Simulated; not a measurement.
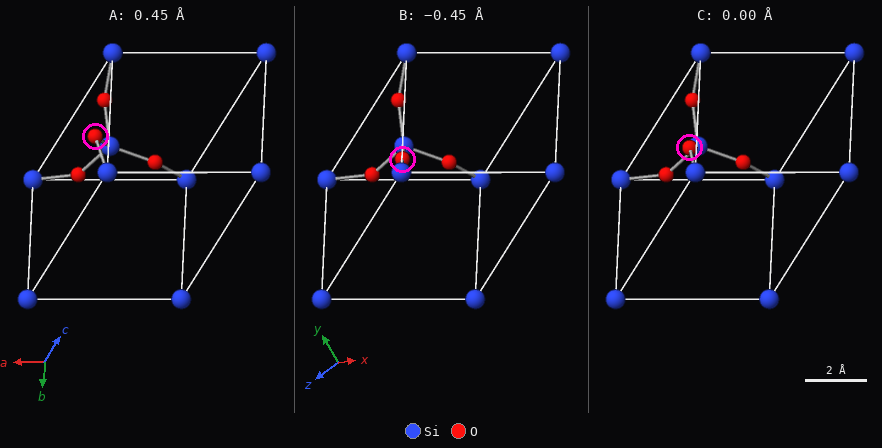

A scan of a crystal of SiO₂ (I-42d): an O atom (one in each cell of 6 atoms) is moved along Cartesian [0 1 0], all else fixed. A ball-and-stick model of the cell of the calculation, seen from a free direction. The ringed atoms are those of the scanned coordinate.

All numbers below come from DFT PBE, scalar-relativistic, plane waves, PAW. Settings: plane-wave cutoff 420 eV; k-point mesh 6 × 6 × 6; occupations gaussian; smearing width 0.05 eV; no spin polarisation. Energies (free energies at the smearing named) are counted from the relaxed crystal.

Question: Rank the frames from lowest to highest energy.

Answer: Lowest first: C (the displacement 0.00 Å, 0 meV/cell), B (the displacement −0.45 Å, 656 meV/cell), A (the displacement 0.45 Å, 1026 meV/cell). Over the whole scan: of the computed points the lowest is at the displacement 0.00 Å, 0 meV/cell. A fit over the points gives a curvature at zero of about 8.8 eV/Å². The well is lopsided: at ±0.450 Å the energy is 1.6 times higher on the positive side. The distortion takes the space group from I-42d to C2.

Cost: 10 of the runs behind this (PBE single point; inputs of 6 atoms) took 4.7 to 18 s of wall time each (median 11 s), on one thread of Arm Neoverse V2. Launch command: `dft run input.yaml --threads 1 --pin off --max-ram 2560MiB --backend cpu --events-out ev --progress --plain --runs-dir out`. The hosts were shared with other jobs. The program was a development build.
